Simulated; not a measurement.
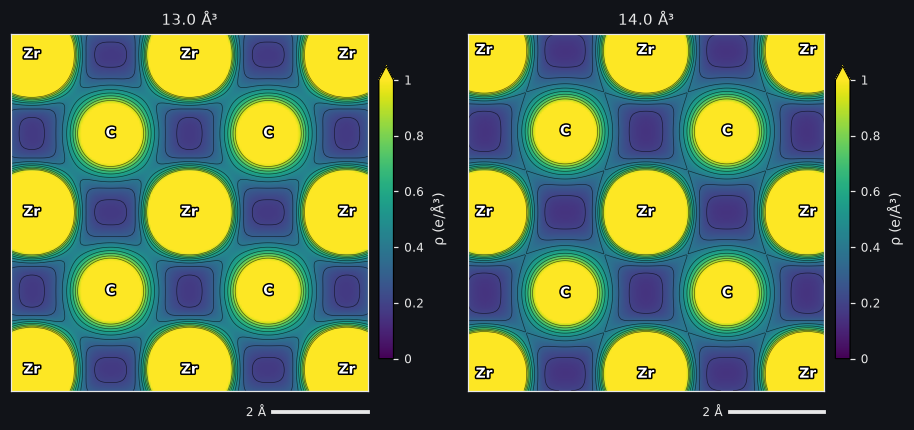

ZrC. The valence charge density (pseudo) of cells scaled evenly to different volumes (given per atom above each panel), on the (101) plane of each (indices in the axes of the cell below), at one length scale and on one colour scale.

The calculation used Kohn-Sham DFT of a periodic cell, PBEsol, built-in PAW.

In a PAW calculation such maps are meaningful between the atoms, not at the nuclei.

The largest cell:

```
CELL_PARAMETERS angstrom
0.00000 2.41138 2.41138
2.41138 0.00000 2.41138
2.41138 2.41138 0.00000
ATOMIC_POSITIONS crystal
Zr 0.50000 0.50000 0.50000
C 0.00000 0.00000 0.00000
```

| volume (Å³/atom) | Zr–C contact in the plane (Å) | ρ at its midpoint (e/Å³) | pressure (GPa) | 
| --- | --- | --- | --- |
| 12.96 | 2.349 | 0.453 | −4.3 | 
| 13.23 | 2.365 | ? | ? | 
| 14.02 | 2.411 | 0.404 | −18.8 | 

Question: What values belong in the row with question marks?

Answer: Over the known rows ln ρ falls by 1.85 per Å of Zr–C distance (the line through the two), which gives 0.440 e/Å³ at 2.365 Å; the calculation gives 0.440 e/Å³. For the pressure, a straight line in volume between the neighbouring rows gives −8.0 GPa; the calculation gives −8.5, lower because pressure rises ever faster on compression.

Wall times with 2 atoms in the input: PBEsol single point (2 runs), 2.4 to 2.7 s each; PBEsol band structure, 4.7 s. They ran on one thread of Intel Xeon at 2.3 GHz. Launch command: `dft run input.yaml --threads 1 --pin off --max-ram 3584MiB --backend cpu --events-out ev --progress --plain --runs-dir out`. This isn't a like-for-like benchmark. The hosts were shared with other jobs. The program was a development build.
